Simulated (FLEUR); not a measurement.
## Energy of AlPt along an even scaling of the cell

System: AlPt (Pm-3m, 2 atoms in the cell).
Method: Kohn-Sham DFT of a periodic cell, LDA, all-electron, no spin polarisation (FLEUR MaX-R8.1 (later development tree)).

The 5 runs differ only in the geometry, by an even scaling of the cell at fixed fractional positions. The structure derives from a Materials Project entry.

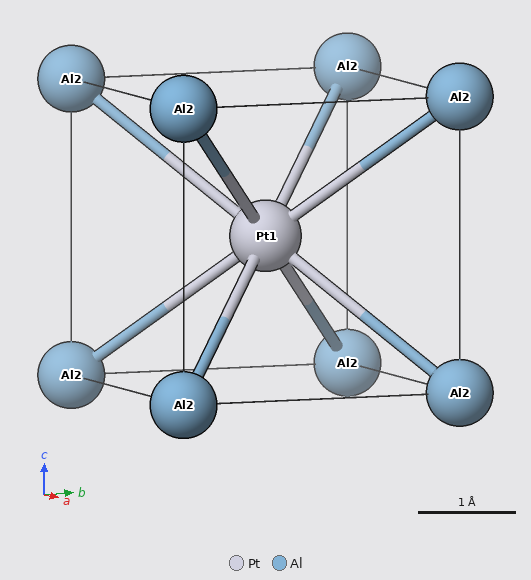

Figure 1. The structure of run 3 (ball-and-stick view of the cell of the calculation, seen slightly off an axis; atoms are numbered from 1 in the order of the input). An atom can appear more than once, as a periodic image.

**Input of run 3**
```
<?xml version="1.0" encoding="UTF-8" standalone="no"?>
<fleurInput fleurInputVersion="0.39">
   <comment>
      AlPt                                                                                                
   </comment>
   <calculationSetup>
      <cutoffs Kmax="5.33" Gmax="16.5" GmaxXC="16.5" numbands="0"/>
      <scfLoop itmax="60" minDistance="0.00001" maxIterBroyd="15" imix="Anderson" alpha="0.05" precondParam="0.0" spinf="2.0" sdNocoIR="T"/>
      <coreElectrons ctail="T" frcor="F" kcrel="0" coretail_lmax="0"/>
      <xcFunctional name="vwn" relativisticCorrections="F"/>
      <magnetism jspins="1"/>
      <soc l_soc="F" theta="0.0" phi="0.0" spav="F"/>
      <expertModes spex="0" secvar="F"/>
      <geometryOptimization l_f="F" forcealpha="1.0" forcemix="BFGS" epsdisp="0.00001" epsforce="0.00001"/>
      <ldaU l_linMix="F" mixParam="0.05" spinf="1.0"/>
   </calculationSetup>
   <cell>
      <bzIntegration valenceElectrons="29.0" mode="hist" fermiSmearingEnergy="0.00183747">
         <kPointListSelection listName="default-1"/>
         <!-- k-points included here -->
         <xi:include xmlns:xi="http://www.w3.org/2001/XInclude" href="kpts.xml"> </xi:include>
      </bzIntegration>
      <!-- symmetry operations included here -->
      <xi:include xmlns:xi="http://www.w3.org/2001/XInclude" href="sym.xml"> </xi:include>
      <bulkLattice scale="1.0000000000">
         <bravaisMatrix>
            <row-1>    5.8421752416026314     0.0000000000000000     0.0000000000000000</row-1>
            <row-2>    0.0000000000000000     5.8421752416026314     0.0000000000000000</row-2>
            <row-3>    0.0000000000000000     0.0000000000000000     5.8421752416026314</row-3>
         </bravaisMatrix>
      </bulkLattice>
   </cell>
   <atomSpecies>
      <species name="Platinum (Pt)" element="Pt" atomicNumber="78">
         <mtSphere radius="2.53" gridPoints="879" logIncrement="0.015"/>
         <atomicCutoffs lmax="10" lnonsphr="10"/>
         <electronConfig flipSpins="F">
            <coreConfig>(1s1/2) (2s1/2) (2p1/2) (2p3/2) (3s1/2) (3p1/2) (3p3/2) (4s1/2) (3d3/2) (3d5/2) (4p1/2) (4p3/2) (4d3/2) (4d5/2) (4f5/2) (4f7/2)</coreConfig>
            <valenceConfig>(5s1/2) (5p1/2) (5p3/2) (6s1/2) (5d3/2) (5d5/2)</valenceConfig>
            <stateOccupation state="(6s1/2)" spinUp="0.500000" spinDown="0.500000"/>
            <stateOccupation state="(5d3/2)" spinUp="1.800000" spinDown="1.800000"/>
            <stateOccupation state="(5d5/2)" spinUp="2.700000" spinDown="2.700000"/>
         </electronConfig>
         <energyParameters s="6" p="6" d="5" f="5"/>
         <lo type="SCLO" l="0" n="5" eDeriv="0"/>
         <lo type="SCLO" l="1" n="5" eDeriv="0"/>
         <lo type="SCLO" l="1" n="5" eDeriv="1"/>
         <lo type="SCLO" l="2" n="5" eDeriv="2"/>
         <lo type="SCLO" l="3" n="5" eDeriv="2"/>
      </species>
      <species name="Aluminum (Al)" element="Al" atomicNumber="13">
         <mtSphere radius="1.84" gridPoints="629" logIncrement="0.018"/>
         <atomicCutoffs lmax="8" lnonsphr="8"/>
         <electronConfig flipSpins="F">
            <coreConfig>(1s1/2)</coreConfig>
            <valenceConfig>(2s1/2) (2p1/2) (2p3/2) (3s1/2) (3p1/2) (3p3/2)</valenceConfig>
            <stateOccupation state="(3p1/2)" spinUp="0.166667" spinDown="0.166667"/>
            <stateOccupation state="(3p3/2)" spinUp="0.333333" spinDown="0.333333"/>
         </electronConfig>
         <energyParameters s="3" p="3" d="3" f="4"/>
         <lo type="SCLO" l="0" n="2" eDeriv="0"/>
         <lo type="SCLO" l="1" n="2" eDeriv="0"/>
         <lo type="SCLO" l="2" n="3" eDeriv="2"/>
         <lo type="SCLO" l="3" n="4" eDeriv="2"/>
      </species>
   </atomSpecies>
   <atomGroups>
      <atomGroup species="Platinum (Pt)">
         <relPos label="                   1">1.000/2.000 1.000/2.000 1.000/2.000</relPos>
         <force calculate="T" relaxXYZ="TTT"/>
      </atomGroup>
      <atomGroup species="Aluminum (Al)">
         <relPos label="                   2">.0000000000 .0000000000 .0000000000</relPos>
         <force calculate="T" relaxXYZ="TTT"/>
      </atomGroup>
   </atomGroups>
   <output dos="F" band="F" slice="F">
      <checks vchk="F" cdinf="F"/>
      <bandDOS minEnergy="-.5*Htr" maxEnergy="0.5*Htr" sigma="0.015" storeEVData="T"/>
      <vacuumDOS vacdos="F" integ="F" star="F" nstars="0" locx1="0.0" locy1="0.0" locx2="0.0" locy2="0.0" nstm="0" tworkf="0.0"/>
      <unfoldingBand unfoldBand="F" supercellX="1" supercellY="1" supercellZ="1"/>
      <plotting iplot="0" polar="F">
         <plot TwoD="T" vec1="  1.0  0.0  0.0" vec2="  0.0  1.0  0.0" vec3="  0.0  0.0  1.0" zero="  0.0  0.0  0.0" file="plot"/>
      </plotting>
      <chargeDensitySlicing numkpt="0" minEigenval="0.0" maxEigenval="0.0" nnne="0" pallst="F"/>
      <specialOutput eonly="F"/>
      <moessbauerParams electricFieldGradient="T" isomerShift="T" coreHyperfine="T" valenceHyperfine="T"/>
      <magneticCircularDichroism mcd="F" energyLo="-10.0" energyUp="0.0"/>
   </output>
  <!-- We include the file relax.xml here to enable relaxations (see documentation) -->
  <xi:include xmlns:xi="http://www.w3.org/2001/XInclude" href="relax.xml"> <xi:fallback/> </xi:include>
</fleurInput>
```

Command:
```bash
inpgen -f crystal.txt -profile fastHighL; fleur_MPI
```

Run 4 has the same physical settings and fractional positions; its lattice vectors (Å) are:
```
   3.132229    0.000000    0.000000
   0.000000    3.132229    0.000000
   0.000000    0.000000    3.132229
```

**Results, with one run withheld**

```tsv
run	volume per atom (Å³)	free energy per atom, from the lowest run given (meV)
1	13.888	0.00
2	14.183	0.24
3	14.774	23.17
4	15.365	?
5	15.660	101.76
```

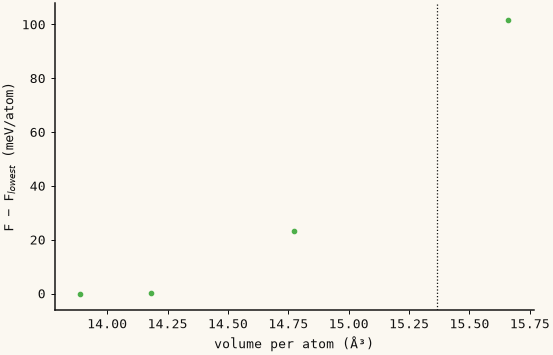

Figure 2. Free energy per atom of the runs given; the dotted line marks run 4.

What should run 4 give?

A quadratic polynomial in V^(−2/3) (the Birch–Murnaghan form), fitted to the 4 runs given, misses them by at most 0.12 meV per atom. With x = V^(−2/3) − 0.16740 Å⁻², it reads F = 13.64 − 6303.9 x + 6.8527e+05 x² (meV per atom). At run 4 it gives 70.43 meV per atom, and the run itself gives 70.59. The fit has its minimum at 14.019 Å³ per atom, where V d²F/dV² gives 206 GPa: the bulk modulus at this level, since symmetry fixes the shape and the positions.

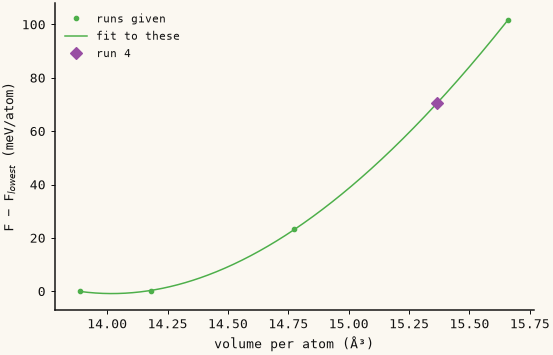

Figure 3. The fit and the withheld run.

**Output (run 4)**
```
Welcome to FLEUR        (www.flapw.de)
      MaX-Release 8.1          (www.max-centre.eu)

 ========== k-point set info ==========
 Selected k-point list: default-1
 k-point list type: mesh
 9 x 9 x 9
 Number of k points: 35

 ------------Calculation Setup---------------------------
 Number of MPI-tasks      :            1
 Number of PE/node        :            1
 Number of OMP-threads    :            1
 Most efficient MPI parallelization for:
           1           5           7          35
 Additional eigenvalue parallelization possible
 Number of basis functions:          610
 Approximate size of matrices (H+S) per k-point:         0.006 GB
 --------------------------------------------------------

 Iteration:     1   Distance:      14.08372381 me/bohr^3

 Iteration:     2   Distance:      12.14202715 me/bohr^3

 Iteration:     3   Distance:       5.61036931 me/bohr^3

 Iteration:     4   Distance:       2.98598584 me/bohr^3

 Iteration:     5   Distance:       1.45318420 me/bohr^3

 Iteration:     6   Distance:       0.22896065 me/bohr^3

 Iteration:     7   Distance:       0.16214486 me/bohr^3

 Iteration:     8   Distance:       0.07122061 me/bohr^3

 Iteration:     9   Distance:       0.08773331 me/bohr^3

 Iteration:    10   Distance:       0.02064172 me/bohr^3

 Iteration:    11   Distance:       0.00267935 me/bohr^3

 Iteration:    12   Distance:       0.00286196 me/bohr^3

 Iteration:    13   Distance:       0.00015902 me/bohr^3

 Iteration:    14   Distance:       0.00002474 me/bohr^3

 Iteration:    15   Distance:       0.00001218 me/bohr^3

 Iteration:    16   Distance:       0.00001007 me/bohr^3

 Iteration:    17   Distance:       0.00000448 me/bohr^3

 ********************************************************************
 Run finished successfully
 Stop message:
   all done
 ********************************************************************
```

Notes: Spin–orbit coupling is left out, which matters for Pt.

Run times: 5 timed runs behind this (LDA equation of state; inputs of 2 atoms) needed 47 to 67 s of wall time each (median 57 s), on one thread of Arm Neoverse V2. The hosts were shared with other jobs, which can slow a run.
